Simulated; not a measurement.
Ga19P17 (cell charge −1, with a compensating background) (cell with a defect)

The calculation's input:

```
crystal:
  lattice:
    - [5.8216461941, 3.3611289973, -6.3938253833]
    - [0.0, -6.7222579946, -6.3938253833]
    - [-5.8216461941, 3.3611289973, -6.3938253833]
  atoms:
    - { symbol: Ga, position: [0.0619084302, 0.392181687, 0.060854526], spin: 0.2 }
    - { symbol: Ga, position: [0.055622497, 0.0589224228, 0.3865685673] }
    - { symbol: Ga, position: [0.3858637242, 0.3881196867, 0.7246748681] }
    - { symbol: Ga, position: [0.7255095731, 0.3890326557, 0.3865652993] }
    - { symbol: Ga, position: [0.3863317583, 0.0590894373, 0.0544072989] }
    - { symbol: Ga, position: [0.0546941711, 0.7192713, 0.7246697609] }
    - { symbol: Ga, position: [0.3892453984, 0.7226659352, 0.3892247238] }
    - { symbol: Ga, position: [0.7221867497, 0.0555872722, 0.7200673463] }
    - { symbol: Ga, position: [0.7256619594, 0.7197412263, 0.0543978738] }
    - { symbol: Ga, position: [0.76965284, 0.1011650438, 0.1117327251], spin: 0.2 }
    - { symbol: Ga, position: [0.778228919, 0.7773804461, 0.44411311] }
    - { symbol: Ga, position: [0.1089697735, 0.1004133941, 0.7752179743], spin: 0.2 }
    - { symbol: Ga, position: [0.4439612543, 0.1116558162, 0.4441130424] }
    - { symbol: Ga, position: [0.1130899103, 0.7806832783, 0.1121092771] }
    - { symbol: Ga, position: [0.7625221519, 0.445048195, 0.7747687645], spin: 0.2 }
    - { symbol: Ga, position: [0.1113058624, 0.4447073592, 0.4492548179] }
    - { symbol: Ga, position: [0.444037153, 0.7774383672, 0.7776274889] }
    - { symbol: Ga, position: [0.4472922365, 0.4464901146, 0.1120971112] }
    - { symbol: Ga, position: [0.9394205841, 0.2714432694, 0.9296817566], spin: 0.2 }
    - { symbol: P, position: [0.9311416214, 0.9341962027, 0.2626111533] }
    - { symbol: P, position: [0.2619297945, 0.2622125238, 0.6016056551] }
    - { symbol: P, position: [0.6008150756, 0.264543087, 0.2625979577] }
    - { symbol: P, position: [0.2658234082, 0.9311493225, 0.9303055058] }
    - { symbol: P, position: [0.9288024151, 0.5953318996, 0.6015814199] }
    - { symbol: P, position: [0.2643284272, 0.5977315729, 0.2663877477] }
    - { symbol: P, position: [0.5970718114, 0.9304911325, 0.5963012523] }
    - { symbol: P, position: [0.5977513814, 0.5992124986, 0.9302952354] }
    - { symbol: P, position: [0.9895765458, 0.3229864885, 0.3233455201] }
    - { symbol: P, position: [0.9862965109, 0.9813785429, 0.6487397972] }
    - { symbol: P, position: [0.3239154726, 0.3233175704, 0.9893187615] }
    - { symbol: P, position: [0.6479695733, 0.3197067723, 0.6487371472] }
    - { symbol: P, position: [0.3200810468, 0.9871227852, 0.3191153585] }
    - { symbol: P, position: [0.9898989933, 0.6573420296, 0.989315631] }
    - { symbol: P, position: [0.3193946203, 0.6528190792, 0.6533861719] }
    - { symbol: P, position: [0.6489573516, 0.9823684327, 0.9846898397] }
    - { symbol: P, position: [0.6537061943, 0.6535018226, 0.3191146752] }
  host:
    lattice:
      - [3.8810974627, 0.0, 0.0]
      - [-1.9405487314, 3.3611289973, 0.0]
      - [0.0, 0.0, 6.3938253833]
    atoms:
      - { symbol: Ga, position: [0.6666666667, 0.3333333333, 0.4999503395] }
      - { symbol: Ga, position: [0.3333333333, 0.6666666667, -4.96605e-05] }
      - { symbol: P, position: [0.6666666667, 0.3333333333, 0.8740496605] }
      - { symbol: P, position: [0.3333333333, 0.6666666667, 0.3740496605] }
total_charge: -1
basis:
  ecutwfc: 420
  xc_grid: 2
kpoints:
  mp_grid: { grid: [2, 2, 2], shift: [0.5, 0.5, 0.5] }
hamiltonian:
  xc: pbe
scf:
  occupations: { method: gaussian, width: 0.01 }
output:
  forces: true
  stress: false
  eigenvalues: true
  populations: true
  charged_corrections:
    defect_position: [0.93087234, 0.26420567, 0.93087234]
    epsilon: [[12.1747, 0.0, 0.0], [0.0, 12.1747, 0.0], [0.0, 0.0, 12.9626]]
  write_density: true
  write_potential: true
  elf: true
  volumetric_format: npy
magnetization:
  spin_polarized: true
relax:
  adjacent_minimum: "off"
  f_tol: 0.025
  max_steps: 45
```

Launched as:

```sh
dft run input.yaml --threads 4 --pin off --max-ram 10240MiB --backend cpu --events-out ev --progress --plain --runs-dir out
```

The fields are those of the run's last geometry, not of the input's.

The program warned that a starting moment wasn't kept; spin-polarised, but the moments vanished.

The calculation used an electronic-structure code, DFT PBE, scalar-relativistic, plane waves, PAW.

Core electrons are frozen (PAW), and the valence fields are smoothed inside the atomic spheres.

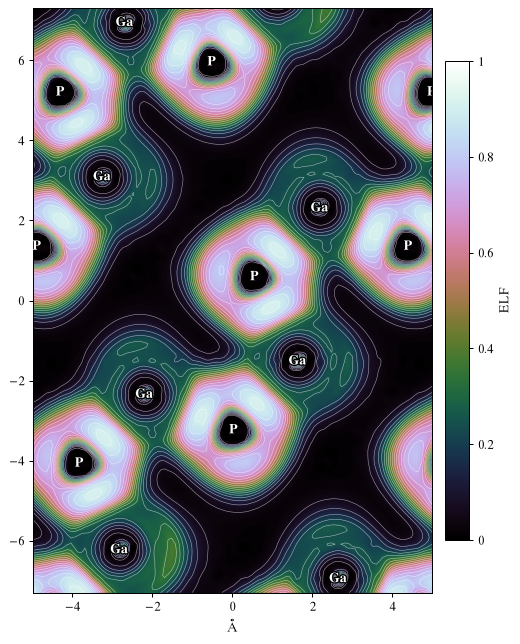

Figure 1. Electron localisation function on the (11̄0) plane of the calculation cell.

> Interpret the plot.

Atoms in the plane: Ga and P. Ga–P (2.38 Å): the ELF peaks at about 0.90 in the valence shell of P, 0.9 Å from its nucleus, and is about 0.80 at the midpoint.

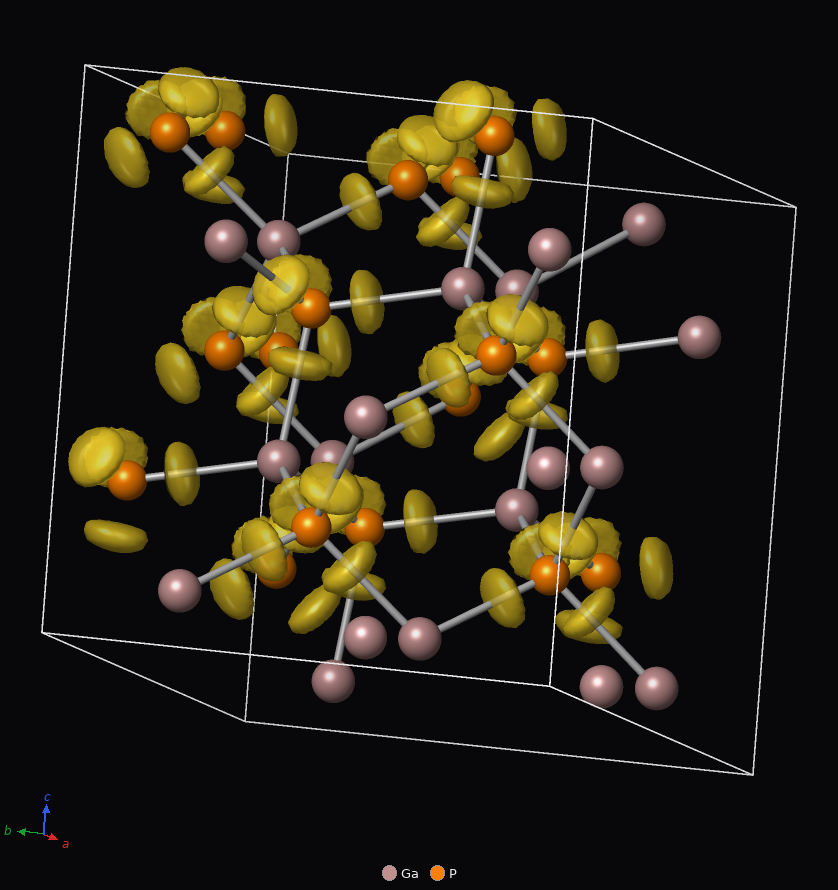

Figure 2. Isosurface of the electron localisation function at 0.85 (yellow), seen at an oblique angle. Core shells and regions of very low density are left out. Sticks mark near contacts.

> Identify the bonds, lone pairs and shells in this picture.

The surface consists of 68 lobes of the valence shell of P pointing towards Ga (polar bonds), counted in one cell of 36 atoms. Any copies at cell faces, edges or corners count once.


Ga–P (2.37 Å): the ELF peaks at about 0.90 in the valence shell of P, 0.9 Å from its nucleus, and is about 0.75 at the midpoint. Ga–Ga (2.37 Å): the ELF peaks at about 0.65 between the atoms.

Cost: the PBE relaxation behind this (36 atoms in its input) took 5.7 min of wall time on 4 threads of Arm Neoverse V2, with a peak memory of 3.2 GiB. The machine was shared, and the program was a development build.
